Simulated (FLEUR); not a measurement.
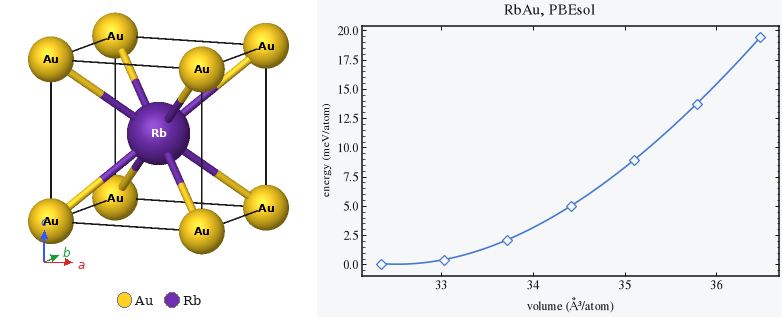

The picture above shows the energy against volume for RbAu, space group Pm-3m (No. 221). The conventional cell is drawn beside the plot.

The given structure:
```
CELL_PARAMETERS angstrom
4.09800 0.00000 0.00000
0.00000 4.09800 0.00000
0.00000 0.00000 4.09800
ATOMIC_POSITIONS crystal
Au 0.00000 0.00000 0.00000
Rb 0.50000 0.50000 0.50000
```

Method: all-electron LAPW DFT, no spin polarisation; energies at scaled volumes of the given cell, shape and fractions fixed, counted from the fit's minimum, third-order Birch-Murnaghan fit (FLEUR MaX-R8.1 (later development tree)). Level: PBEsol.

k mesh 7×7×7; occupations Fermi–Dirac; smearing width 0.05 eV; potentials all electron; program settings basis FLAPW, kmax 4.1 1/bohr.

This calculation gives: equilibrium volume 32.52 Å³/atom and bulk modulus 16.2 GPa.

Now the level changes from PBEsol to r2SCAN. How do these quantities change?

The equilibrium volume rises from 32.52 to 34.53 Å³/atom (+6.2 %) and the bulk modulus falls from 16.2 to 14.5 GPa (−10 %).

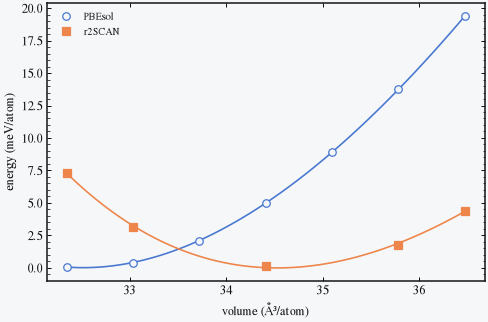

The two results together.

For both, limits of the calculation: spin-orbit coupling left out, heavy elements.

V0 and the bulk modulus come from third-order Birch–Murnaghan fits.
